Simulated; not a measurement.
Band edges of CsBr (space group Pm-3m, No. 221).

Input file:

```yaml
crystal:
  lattice:
    - [4.286, 0.0, 0.0]
    - [0.0, 4.286, 0.0]
    - [0.0, 0.0, 4.286]
  atoms:
    - { symbol: Cs, position: [0.0, 0.0, 0.0] }
    - { symbol: Br, position: [0.5, 0.5, 0.5] }
basis:
  ecutwfc: 420
kpoints:
  mp_grid: { grid: [10, 10, 10] }
hamiltonian:
  xc: lda
scf:
  occupations: { method: gaussian, width: 0.05 }
output:
  forces: true
  eigenvalues: true
  eigenstates:
    nscf_kmesh: { grid: [28, 28, 28] }
    top_band: c6
    de_dk: true
    localisation: true
  stress: true
checkpoint:
  write: ck
  compress: false
  write_wavefunctions: false
  write_every: 100000
```

Run with:

```sh
dft run input.yaml --threads 1 --pin off --max-ram 3072MiB --backend cpu --events-out ev --progress --plain --runs-dir out
```

These are results of DFT LDA, scalar-relativistic, plane waves, PAW; levels and slopes on a dense k mesh at the converged density, not measurements. No spin polarisation. k mesh for the levels: 28×28×28. Cell and positions as given, without relaxation.

Masses come from a second pass at points close to the extrema; at the energies drawn a band may no longer be parabolic.

The gap is direct, 4.13 eV at this level of theory (semilocal functionals give gaps that are too small, and can reorder valleys that lie close). Another valley lies within 0.05 eV of an edge.

Valence band: one maximum at Γ, three bands meeting there, with masses of 0.41 and 3.99 mₑ among them, each the same along x, y and z; three equivalent maxima at M, 0.01 eV below the edge, principal masses 0.50, 3.62 and 3.62 mₑ. Band 8 forms the valence edge; band 7 meets it there and band 6 meets it there.
Conduction band: one minimum at Γ, mass 0.29 mₑ in all directions; three equivalent minima at M, 0.87 eV above the edge, principal masses 0.32, 0.65 and 0.65 mₑ. Band 9 forms the conduction edge.

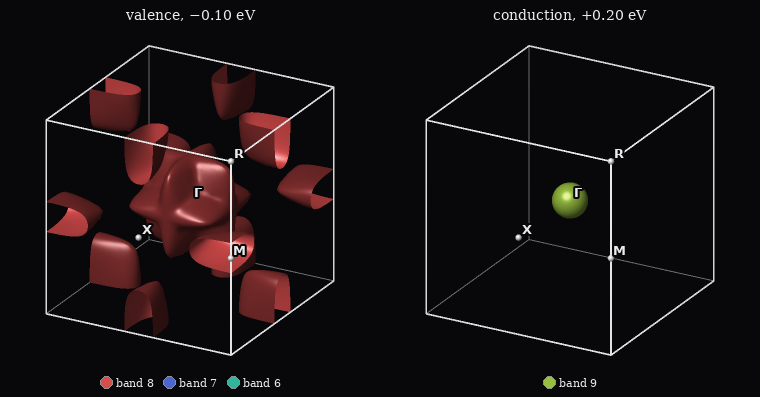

Constant-energy surfaces near the two band edges, measured from each edge.

Where one band's surface lies inside another's, the outer one hides all or part of it.

Spin-orbit coupling, left out here, can change the gap, its kind, the place of the band edges and the masses, since the compound holds Cs and Br.

The run (self-consistency and the dense mesh) took 29 s on 1 thread of Arm Neoverse V2, on a shared host, peak memory 0.6 GiB.
